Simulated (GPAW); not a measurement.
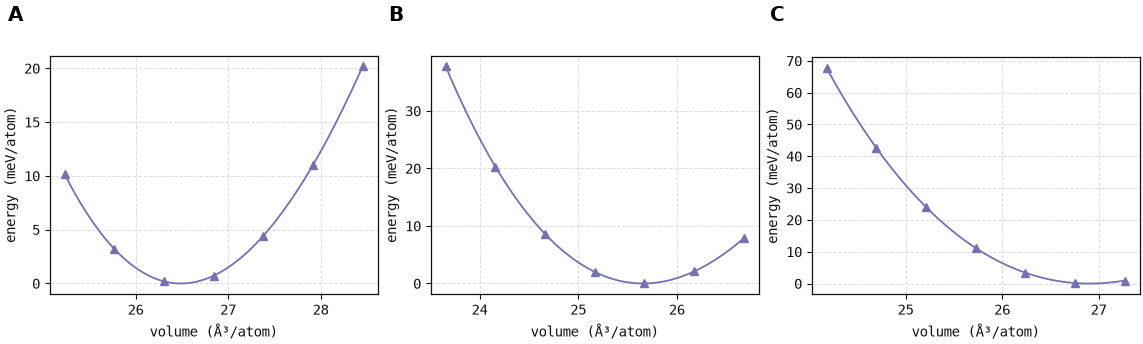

Each panel shows the energy against volume for one of these solids: InP, F-43m (No. 216); SnSe₂, P-3m1 (No. 164); Sr₃SnO, Pm-3m (No. 221).

Computed with GPAW 26.7.0: PAW DFT in plane waves, on a grid or in atomic orbitals, no spin polarisation; energies at scaled volumes of the given cell, shape and fractions fixed, counted from the fit's minimum, third-order Birch-Murnaghan fit. Level: C09-vdW.

**Which panel belongs to which solid?**

A is Sr₃SnO (energy from 0.20 meV/atom to 20.17 meV/atom, V0 26.49 Å³/atom, B0 50.2 GPa); B is InP (energy from 0.01 meV/atom to 37.73 meV/atom, V0 25.66 Å³/atom, B0 66.7 GPa); C is SnSe₂ (energy from 0.20 meV/atom to 67.65 meV/atom, V0 26.91 Å³/atom, B0 63.2 GPa).

For SnSe₂, limits of the calculation: the atomic fractions, and in a volume scan the shape, are frozen while scaling, which makes layered, chain and framework solids too stiff.

Run times: 3 timed runs behind this (C09-vdW equation of state; inputs of 2 to 5 atoms) took 55 s to 5.2 min of wall time each, on one thread of Arm Neoverse V2 or Intel Xeon Platinum 8375C (Ice Lake). The hosts were shared with other jobs.
